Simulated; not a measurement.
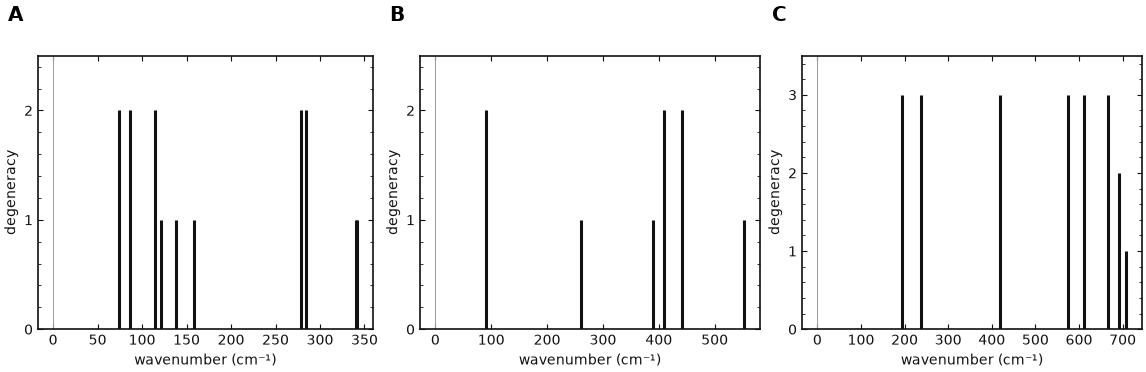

Each panel shows the zone-centre optical phonon frequencies (the three acoustic modes are left out) for one of these solids: AlGa₃N₄, P-43m (No. 215), 10.8 Å³/atom; Hf₂S, P6_3/mmc (No. 194), 18.0 Å³/atom; ZnO, P6_3mc (No. 186), 11.3 Å³/atom.

Computed with an electronic-structure code: harmonic phonon frequencies at the zone centre with atoms at rest in the given cell, without the long-range term of polar modes, the three translations left out, imaginary frequencies are negative; plane waves with PAW datasets, Γ-centred k mesh. Level: LDA, no spin polarisation.

**Which panel belongs to which solid?**

A is Hf₂S (modes from 73.9 to 342.0 cm⁻¹); B is ZnO (modes from 90.1 to 553.2 cm⁻¹); C is AlGa₃N₄ (modes from 194.1 to 708.6 cm⁻¹).

For AlGa₃N₄, limits of the calculation: response not fully shown to be converged on the k mesh.

For Hf₂S, limits of the calculation: metal sensitive to the k mesh.

For ZnO, limits of the calculation: response not fully shown to be converged on the k mesh.

Cost: 3 timed runs behind this (LDA phonon) took 4.8 to 13 min of wall time each, on 1 to 2 threads of various Intel Xeon processors. The hosts were shared with other jobs. The program was a development build.
